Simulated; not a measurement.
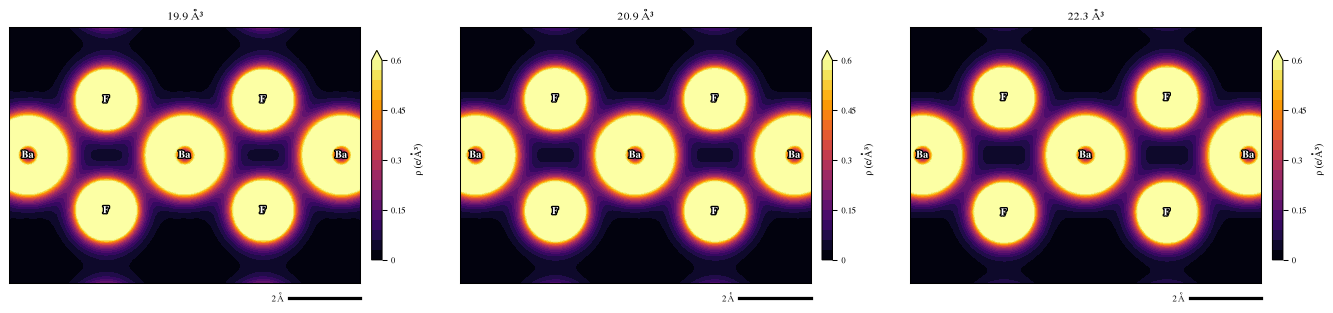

BaF$_{2}$. The valence electron density of cells scaled evenly to different volumes (given per atom above each panel), on the (101̄) plane of each (indices in the axes of the cell below), at one length scale and on one colour scale.

All numbers below come from an electronic-structure code, DFT PBE, scalar-relativistic, plane waves, PAW.

Core electrons are frozen (PAW), and the valence fields are smoothed inside the atomic spheres.

The largest cell:

```
Ba F
1.0
     0.00000    3.22381    3.22381
     3.22381    0.00000    3.22381
     3.22381    3.22381    0.00000
Ba F
1 2
Direct
  0.00000 0.00000 0.00000
  0.25000 0.25000 0.25000
  0.75000 0.75000 0.75000
```

| volume (Å³/atom) | Ba–F contact in the plane (Å) | ρ at its midpoint (e/Å³) | pressure (GPa) | gap on the mesh (eV) | 
| --- | --- | --- | --- | --- |
| 19.86 | 2.685 | 0.239 | 1.3 | 6.85 | 
| 20.31 | 2.705 | ? | ? | ? | 
| 20.92 | 2.731 | 0.214 | −1.5 | 6.61 | 
| 22.34 | 2.792 | 0.187 | −4.1 | 6.31 | 

> What values belong in the row with question marks?

Over the known rows ln ρ falls by 2.29 per Å of Ba–F distance (a least-squares line), which gives 0.228 e/Å³ at 2.705 Å; the calculation gives 0.227 e/Å³. For the pressure, a straight line in volume between the neighbouring rows gives 0.1 GPa; the calculation gives 0.0. For the gap on the mesh, a straight line in volume between the neighbouring rows gives 6.75 eV; the calculation gives 6.75.

Run times: 4 timed runs behind this (PBE single point; inputs of 3 atoms) needed 1.3 to 15 s of wall time each, on one thread of Arm Neoverse V2 or Intel Xeon Platinum 8488C (Sapphire Rapids), where recorded. Launch command: `dft run input.yaml --threads 1 --pin off --max-ram 2560MiB --backend cpu --events-out ev --progress --plain --runs-dir out`. Some hosts were shared, so the times are rough. The program was a development build.
